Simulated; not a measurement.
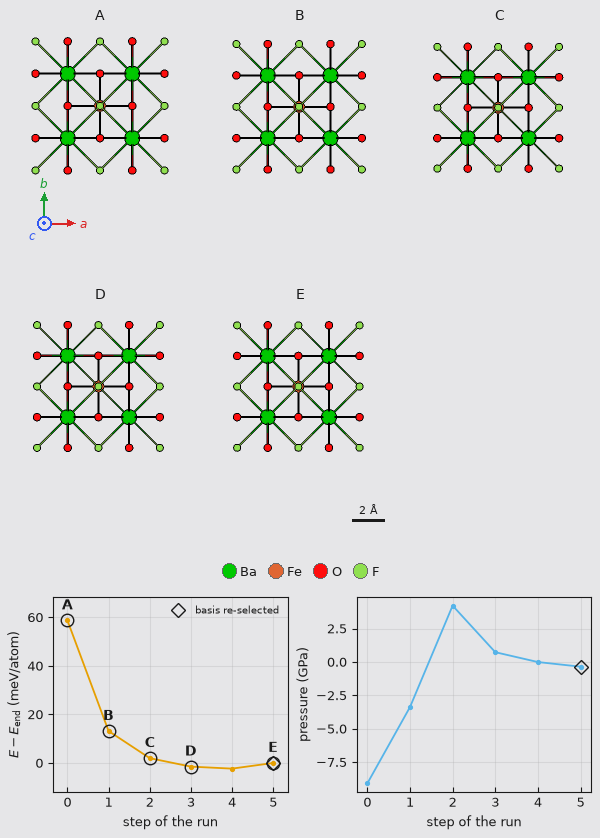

Frames of a relaxation of solid BaFeO2F (set up in P4/mmm) (coarse preliminary run), marked on the history of the run. Style: ball-and-stick. Shown: the cell of the calculation, along the c axis.

Computed with DFT PBEsol, scalar-relativistic, plane waves, PAW.

Input file:
```yaml
crystal:
  lattice:
    - [4.05412, 0.0, 0.0]
    - [0.0, 4.05412, 0.0]
    - [0.0, 0.0, 4.217938]
  atoms:
    - { symbol: Ba, position: [0.0, 0.0, 0.0] }
    - { symbol: Fe, position: [0.5, 0.5, 0.5], spin: 3.63 }
    - { symbol: O, position: [0.5, 0.0, 0.5], spin: 0.22 }
    - { symbol: O, position: [0.0, 0.5, 0.5], spin: 0.22 }
    - { symbol: F, position: [0.5, 0.5, 0.0] }
basis:
  ecutwfc: 420
kpoints:
  mp_grid: { grid: [6, 6, 6] }
hamiltonian:
  xc: pbesol
scf:
  occupations: { method: gaussian, width: 0.1 }
output:
  forces: true
  stress: true
  eigenvalues: true
  populations: true
magnetization:
  spin_polarized: true
relax:
  adjacent_minimum: "off"
  f_tol: 0.05
  max_steps: 80
  cell: { stress_tol: 0.5 }
```

Launched with:
```bash
dft run input.yaml --threads 2 --pin off --max-ram 5120MiB --backend cpu --events-out ev --progress --plain --runs-dir out
```

> Describe the path.

Over 4 accepted moves (5 points after the start) the energy falls by 58.7 meV per atom. All forces vanish by symmetry, so only the cell relaxes. The pressure goes from −9.09 to −0.35 GPa. At 1 point the geometry stayed and the basis and grid were re-selected for the new cell (energy shift of 2.3 meV per atom at most each time). The atoms keep their places relative to the cell (all moves are under 0.005 Å). Cell: a = b 4.054 → 3.847 Å (−5.1 %), c 4.218 → 4.278 Å (+1.4 %). Volume −8.7 %. Some distances before and after: Ba1–F5 2.867 → 2.720 Å, Fe2–O3 2.027 → 1.924 Å, Ba1–Fe2 3.559 → 3.461 Å, Ba1–O3 2.925 → 2.877 Å. Among the angles between lasting bonds that change: Ba1–O3–Ba1 92.3° → 96.1°, Ba1–O3–Ba1 87.7° → 83.9°. The space group stays P4/mmm (No. 123). Energy changes below include the shifts from bases selected anew. From step 0 to 1: volume −6.7 %, energy −45.6 meV per atom. From step 1 to 2: volume −5.2 %, energy −11.2 meV per atom. From step 2 to 3: volume +2.5 %, energy −3.5 meV per atom. From step 3 to 5: volume +0.8 %, energy +1.5 meV per atom.

| step | E − E(0), meV/atom | pressure, GPa | volume, Å³/atom | note |
| --- | --- | --- | --- | --- |
| 0 | 0.00 | -9.09 | 13.865 |  |
| 1 | -45.55 | -3.38 | 12.931 |  |
| 2 | -56.72 | 4.22 | 12.253 |  |
| 3 | -60.21 | 0.73 | 12.561 |  |
| 4 | -61.03 | -0.01 | 12.663 |  |
| 5 | -58.70 | -0.35 | 12.663 | same geometry, new basis |

Run time: a run of the PBEsol cell relaxation behind this (5 atoms in its input) needed 55 s on 2 threads of Arm Neoverse V2, with a peak memory of 0.47 GiB. The host was shared, so the time is rough. The program was a development build.
